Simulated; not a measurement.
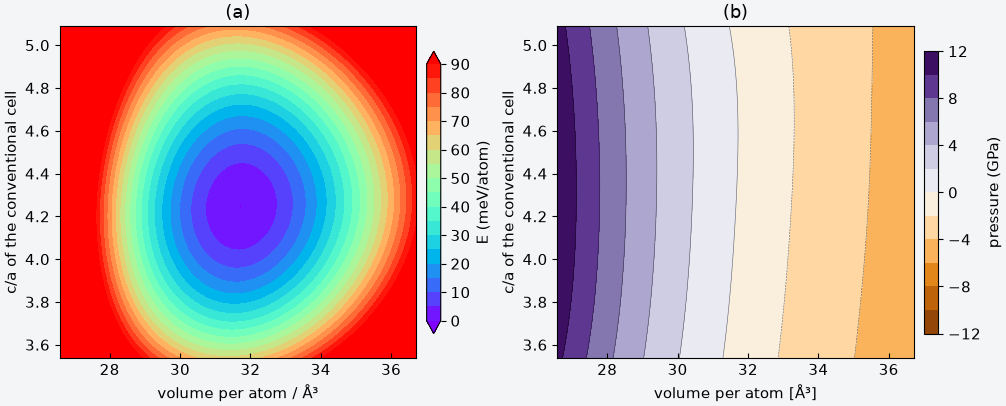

Ge₂Sb₂Te₅ (P-3m1, No. 164; 9 atoms in the cell). The energy is mapped over volume and the cell's shape. First axis: volume per atom. Second axis: c/a of the conventional cell. Nothing is relaxed (fractional coordinates fixed). The scan uses a 5 × 5 grid. Points are written as (first, second). Energies: meV/atom, counted from the lowest grid point. Theory: DFT PBE, scalar-relativistic, plane waves, PAW. Settings: cutoff 420 eV, k-mesh 12×12×2 in the order of the run's cell vectors, gaussian smearing 0.03 eV, no spin polarisation.

Panel (a) is the energy and panel (b) the computed pressure on the same grid.

In the figure: filled contours, one colour for all values above the top of the scale. Between grid points the surface is interpolated.

Question: How does the pressure vary over the map, and what is it at the lowest grid point?

Answer: It runs from −5.1 GPa at (36.71 Å³, 3.536) to 11.8 GPa at (26.58 Å³, 4.242). At the lowest grid point, (31.64 Å³, 4.242), it is 0.0 GPa. The pressure is minus the slope of the energy with volume, so it vanishes at the true minimum, which need not be a grid point.

PAW datasets: the set soft_1.

Run time: the run behind this (9 atoms in its input) took 20 min on 2 threads of Arm Neoverse N1. The command was `dft run input.yaml --threads 2 --pin off --max-ram 4096MiB --backend cpu --events-out ev --progress --plain --runs-dir out`. The host was shared with other jobs. The program was a development build.
